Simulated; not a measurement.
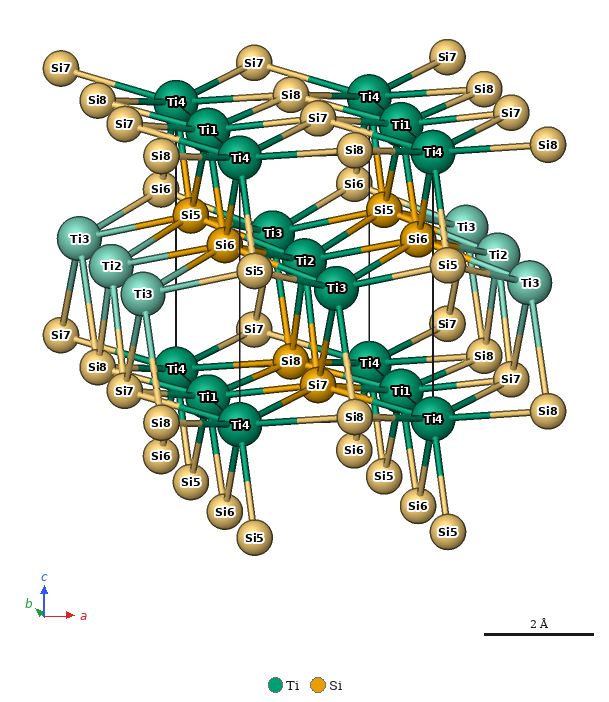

Figure 1. The structure of run 1 (ball-and-stick view of the cell of the calculation, seen slightly off an axis; neighbours outside the cell are drawn fainter; atoms are numbered from 1 in the order of the input).

## TiSi: a changed input and its effect

System: TiSi (8 atoms in the cell).
Method of run 1: DFT LDA, scalar-relativistic, plane waves, PAW, no spin polarisation.

The structure derives from an entry of the Crystallography Open Database. Text and figures count atoms from 1; the logs count them from 0 in places.

Input file, run 1:
```yaml
crystal:
  lattice:
    - [3.618, 0.0, 0.0]
    - [0.0, 6.492, 0.0]
    - [0.0, 0.0, 4.973]
  atoms:
    - { symbol: Ti, position: [0.0, 0.5, 0.0] }
    - { symbol: Ti, position: [0.5, 0.5, 0.5] }
    - { symbol: Ti, position: [0.5, 0.0, 0.5] }
    - { symbol: Ti, position: [0.0, 0.0, 0.0] }
    - { symbol: Si, position: [0.0, 0.766, 0.625] }
    - { symbol: Si, position: [0.0, 0.234, 0.625] }
    - { symbol: Si, position: [0.5, 0.288, 0.078] }
    - { symbol: Si, position: [0.5, 0.712, 0.078] }
basis:
  ecutwfc: 420
kpoints:
  mp_grid: { grid: [10, 6, 8] }
hamiltonian:
  xc: lda
scf:
  occupations: { method: gaussian, width: 0.1 }
output:
  forces: true
  stress: true
  eigenvalues: true
relax:
  adjacent_minimum: "off"
  f_tol: 0.01
  max_steps: 60
  cell: { stress_tol: 0.05 }
```

Command:
```bash
dft run input.yaml --threads 2 --pin off --max-ram 5120MiB --backend cpu --events-out ev --progress --plain --runs-dir out
```

Hardware: 2 threads of Intel Xeon @ 2.70GHz, 189 GiB of memory available, shared host.

Output, shortened to warnings, some set-up lines, iterations and results (run 1):
```
Basis set: ecut = 420 eV, 2281 PW (Γ)
Symmetry: 4 space group operations
k-points: 120 of 480 (time reversal used)
Initial density: superposition of atomic densities (neutral atoms: chi_scale 0, normalization atom), corrected by the library's trained network
[...]
SCF iter   1: F=—  HF=-12237.629836 eV  |F-HF|=—  |Δ(HF+E_count)|=         —  Δρ=7.47e-3  dr2=6.38e-2  ethr=1.77e-3  ⟨swp⟩=5.6  Hψ=20000  notcnv=0
SCF iter   2: F=—  HF=-12237.621433 eV  |F-HF|=—  |Δ(HF+E_count)|=   8.40e-3  Δρ=4.15e-3  dr2=1.96e-2  ethr=9.97e-5  ⟨swp⟩=1.0  Hψ=5765  notcnv=0
SCF iter   3: F=—  HF=-12237.617475 eV  |F-HF|=—  |Δ(HF+E_count)|=   3.96e-3  Δρ=6.59e-4  dr2=5.48e-4  ethr=3.06e-5  ⟨swp⟩=2.1  Hψ=5842  notcnv=0
SCF iter   4: F=—  HF=-12237.617317 eV  |F-HF|=—  |Δ(HF+E_count)|=   1.57e-4  Δρ=1.54e-4  dr2=2.97e-5  ethr=8.56e-7  ⟨swp⟩=2.0  Hψ=6419  notcnv=0
SCF iter   5: F=—  HF=-12237.617305 eV  |F-HF|=—  |Δ(HF+E_count)|=   1.20e-5  Δρ=5.87e-5  dr2=4.01e-6  ethr=4.63e-8  ⟨swp⟩=2.0  Hψ=6605  notcnv=0  defer=1
[... 100 lines ...]
SCF iter   6: F=-12240.866217 eV  HF=-12240.866217 eV  |F-HF|=1.82e-12  |Δ(HF+E_count)|=  1.82e-12  Δρ=3.79e-9  dr2=1.32e-14  ethr=1.00e-12  ⟨swp⟩=1.0  Hψ=4800  notcnv=0
SCF iter   7: F=-12240.866217 eV  HF=-12240.866217 eV  |F-HF|=0.00e0  |Δ(HF+E_count)|=  3.64e-12  Δρ=8.14e-10  dr2=5.46e-16  ethr=1.00e-12  ⟨swp⟩=1.0  Hψ=4800  notcnv=0
SCF iter   8: F=-12240.866217 eV  HF=-12240.866217 eV  |F-HF|=0.00e0  |Δ(HF+E_count)|=    0.00e0  Δρ=1.81e-10  dr2=4.85e-17  ethr=1.00e-12  ⟨swp⟩=1.3  Hψ=10372  notcnv=0
SCF 13 converged in 8 iterations: F = -12240.866217 eV  dr2 = 4.85e-17
relax step  13: F+E_penalty+E_count = -12240.86621679 eV  Δ(F+E_penalty+E_count) = -9.116e-5 eV  max|allowed force component| = 6.092e-4 eV/Å  Δτ_max = 0.0000 Å  P = +0.006 …
basis re-selected at this cell: Δ(F+E_penalty+E_count) = -9.116e-5 eV, ΔP = +0.002 GPa vs the last step (what re-selecting the basis moved, of the pressure what is left beyond the Pulay correction that the steps carried, after the strain that the cell walked since its last selection, with what the …
SCF converged after 8 iterations
Free energy (F): -12240.866217 eV
Harris-Foulkes:  -12240.866217 eV  (|F-HF|=0.00e0)
Internal energy: -12240.846251 eV  (E = F + TS)
E sigma→0 (E₀):  -12240.856234 eV
Entropy (-TS):   -0.019966 eV (-2.496 meV/atom)
Fermi energy:    14.142015 eV
--- Per-component energies (eV) ---
  E_band       = -456.256469
  E_kinetic    = 1279.278034
  E_local      = -3740.211732  (includes V_loc(G=0)·N_el)
  E_nonlocal   = 156.819712
  E_hartree    = 1621.612416
  E_xc         = -618.647417
  E_vxc        = -691.855300  (∫ρ·V_xc dr)
  E_paw        = -5943.792038  (= ΣΔE_a)
  E_vpaw       = -703.512438  (= ΣTr[D̂ρ^β])
  E_aug_tail   = 0.000423  (compensation charges beyond the density's cutoff)
  E_ewald      = -4997.546773
  E_core_change = 1.641124  (= ΣΔE_core)
  E_smearing   = -0.019966  (= −TS)
  E_closure    = 0.000000  (closes the sum)
  Σ components = -12240.866217   (vs F -12240.866217, Δ=0.00e0)
--- Forces (eV/Å), atoms counted from 1 ---
  atom   1  Ti     0.00000000    -0.00000000     0.00048603
  atom   2  Ti     0.00000000    -0.00000000     0.00013146
  atom   3  Ti    -0.00000000     0.00000000    -0.00004317
  atom   4  Ti     0.00000000    -0.00000000     0.00049586
  atom   5  Si     0.00000000    -0.00002747     0.00007256
  atom   6  Si     0.00000000     0.00002747     0.00007256
  atom   7  Si    -0.00000000     0.00020720    -0.00060978
  atom   8  Si    -0.00000000    -0.00020720    -0.00060978
  max |Σ_I F_I| component: 4.27e-6 eV/Å
--- Stress (GPa, compression-positive) ---
        0.004854       0.000000      -0.000000
        0.000000       0.012125      -0.000000
       -0.000000      -0.000000       0.001168
  P = ⅓ Tr σ = 0.0060 GPa (0.060 kbar)
--- Relaxed structure (11 steps of the walk, 11 accepted, 2 SCFs on fresh bases) ---
  F+E_penalty+E_count = -12240.86621679 eV   max|allowed force component| = 6.092e-4 eV/Å   (the final SCF, on the basis selected at the relaxed cell)
  cell:  # Å, volume = 109.9496 Å³
[...]
```

For run 2 the input was changed thus:
```diff
-  ecutwfc: 420
+  ecutwfc: 500
-  xc: lda
+  xc: r2scan
+  write_density: true
+  write_potential: true
+  elf: true
+  volumetric_format: npy
```

Predict how the results change.

The total energies belong to different methods, so their difference says nothing on which is more stable or more accurate. The volume per atom goes from 13.74 to 14.35 Å³. The functional changes from LDA to r2SCAN. The SCF takes 91 iterations over all geometry steps against 84. On the same kind of shared host run 2 took about 2.1 times as long.

Output, shortened to warnings, some set-up lines, iterations and results (run 2):
```
Basis set: ecut = 500 eV, 2973 PW (Γ), exchange–correlation on 108×192×160 points (64 copies of the dense FFT grid, shifted against one another)
Symmetry: 4 space group operations
k-points: 120 of 480 (time reversal used)
Initial density: superposition of atomic densities (neutral atoms: chi_scale 0, normalization atom), corrected by the library's trained network
[...]
SCF iter   1: F=—  HF=-12574.323738 eV  |F-HF|=—  |Δ(HF+E_count)|=         —  Δρ=1.36e-2  dr2=2.13e-1  dr2_τ=1.07e-1  ethr=1.77e-3  ⟨swp⟩=5.5  Hψ=20415  notcnv=0
SCF iter   2: F=—  HF=-12574.509820 eV  |F-HF|=—  |Δ(HF+E_count)|=   1.86e-1  Δρ=5.19e-3  dr2=2.18e-2  dr2_τ=2.89e-3  ethr=3.33e-4  ⟨swp⟩=2.0  Hψ=9888  notcnv=0  defer=192
SCF iter   3: F=—  HF=-12574.515483 eV  |F-HF|=—  |Δ(HF+E_count)|=   5.66e-3  Δρ=3.01e-3  dr2=8.04e-3  dr2_τ=3.26e-4  ethr=3.41e-5  ⟨swp⟩=1.1  Hψ=4625  notcnv=0  defer=192
SCF iter   4: F=—  HF=-12574.519169 eV  |F-HF|=—  |Δ(HF+E_count)|=   3.69e-3  Δρ=2.44e-3  dr2=1.44e-2  dr2_τ=5.61e-4  ethr=1.26e-5  ⟨swp⟩=2.1  Hψ=7190  notcnv=0  defer=192
SCF iter   5: F=—  HF=-12574.518081 eV  |F-HF|=—  |Δ(HF+E_count)|=   1.09e-3  Δρ=3.84e-4  dr2=1.94e-4  dr2_τ=1.12e-5  ethr=1.26e-5  ⟨swp⟩=2.0  Hψ=5612  notcnv=0  defer=192
[... 103 lines ...]
SCF iter   3: F=—  HF=-12578.057127 eV  |F-HF|=—  |Δ(HF+E_count)|=   3.24e-7  Δρ=3.80e-6  dr2=3.50e-9  dr2_τ=2.50e-9  ethr=6.38e-12  ⟨swp⟩=2.1  Hψ=6258  notcnv=0
SCF iter   4: F=—  HF=-12578.057127 eV  |F-HF|=—  |Δ(HF+E_count)|=   7.27e-8  Δρ=8.03e-7  dr2=3.98e-10  dr2_τ=1.02e-10  ethr=5.47e-12  ⟨swp⟩=2.0  Hψ=5784  notcnv=0
SCF iter   5: F=-12578.057127 eV  HF=-12578.057127 eV  |F-HF|=3.38e-10  |Δ(HF+E_count)|=   2.12e-9  Δρ=3.07e-7  dr2=6.21e-11  dr2_τ=1.26e-11  ethr=1.00e-12  ⟨swp⟩=5.2  …
SCF 11 converged in 5 iterations: F = -12578.057127 eV  dr2 = 6.21e-11
relax step  11: F+E_penalty+E_count = -12578.05712685 eV  Δ(F+E_penalty+E_count) = -2.084e-6 eV  max|allowed force component| = 4.851e-5 eV/Å  Δτ_max = 0.0000 Å  P = +0.004 …
basis re-selected at this cell: Δ(F+E_penalty+E_count) = -2.084e-6 eV, ΔP = +0.000 GPa vs the last step (what re-selecting the basis moved, of the pressure what is left beyond the Pulay correction that the steps carried, after the strain that the cell walked since its last selection, with what the …
SCF converged after 5 iterations
Free energy (F): -12578.057127 eV
Harris-Foulkes:  -12578.057127 eV  (|F-HF|=3.38e-10)
Internal energy: -12578.038633 eV  (E = F + TS)
E sigma→0 (E₀):  -12578.047880 eV
Entropy (-TS):   -0.018494 eV (-2.312 meV/atom)
Fermi energy:    13.814896 eV
--- Per-component energies (eV) ---
  E_band       = -551.044013
  E_kinetic    = 1271.435072
  E_local      = -3793.977385  (includes V_loc(G=0)·N_el)
  E_nonlocal   = 129.108737
  E_hartree    = 1638.330506
  E_xc         = -586.678169
  E_vxc        = -744.535313  (∫ρ·V_xc dr)
  E_paw        = -6307.527962  (= ΣΔE_a)
  E_vpaw       = -735.107166  (= ΣTr[D̂ρ^β])
  E_aug_tail   = 0.000419  (compensation charges beyond the density's cutoff)
  E_vtau       = 45.370677  (kinetic-family band-sum trace: ∫τ·v_τ [+ j·A + Jᵃ·Aᵃ] dr)
  E_ewald      = -4927.410289
  E_core_change = -1.319561  (= ΣΔE_core)
  E_smearing   = -0.018494  (= −TS)
  E_closure    = -0.000000  (closes the sum)
  Σ components = -12578.057127   (vs F -12578.057127, Δ=0.00e0)
--- Forces (eV/Å), atoms counted from 1 ---
  atom   1  Ti     0.00000000    -0.00000000     0.00004871
  atom   2  Ti    -0.00000000     0.00000000    -0.00003069
  atom   3  Ti     0.00000000    -0.00000000     0.00000923
  atom   4  Ti    -0.00000000     0.00000000    -0.00003766
  atom   5  Si     0.00000000     0.00002451     0.00001740
  atom   6  Si     0.00000000    -0.00002451     0.00001740
  atom   7  Si    -0.00000000     0.00000872    -0.00001140
  atom   8  Si    -0.00000000    -0.00000872    -0.00001140
  max |Σ_I F_I| component: 1.59e-6 eV/Å
--- Stress (GPa, compression-positive) ---
        0.002547       0.000000      -0.000000
        0.000000       0.003885      -0.000000
       -0.000000      -0.000000       0.005643
  P = ⅓ Tr σ = 0.0040 GPa (0.040 kbar)
--- Relaxed structure (9 steps of the walk, 9 accepted, 2 SCFs on fresh bases) ---
  F+E_penalty+E_count = -12578.05712685 eV   max|allowed force component| = 4.851e-5 eV/Å   (the final SCF, on the basis selected at the relaxed cell)
[...]
```

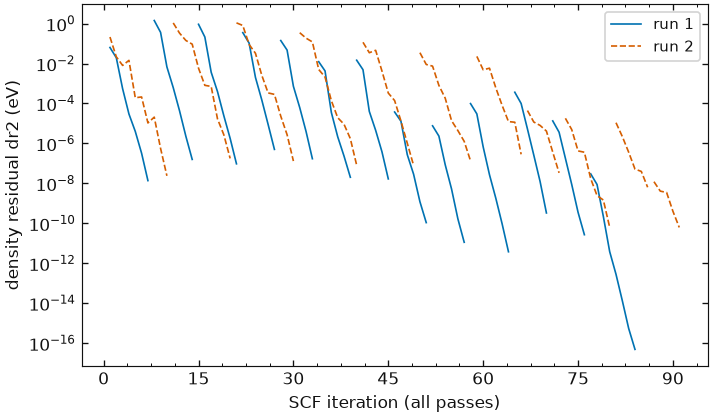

Figure 2. Convergence of the two runs: density residual dr2 against the SCF iteration. A break in a curve parts two SCF passes. Run 1 takes 84 iterations in all, and run 2 takes 91.

The two runs side by side:

```csv
quantity,run 1,run 2
outcome,converged,converged
free energy per atom (eV),−1530.1083,−1572.2571
"energy per atom, smearing taken to zero (eV)",−1530.1070,−1572.2560
gap on the mesh (eV),0.00,0.00
pressure (GPa),0.01,0.00
volume per atom (Å³),13.74,14.35
largest force (eV/Å),0.001,0.000
SCF iterations,84,91
irreducible k-points,120,120
wall time (shared host),7.6 min,16 min
```
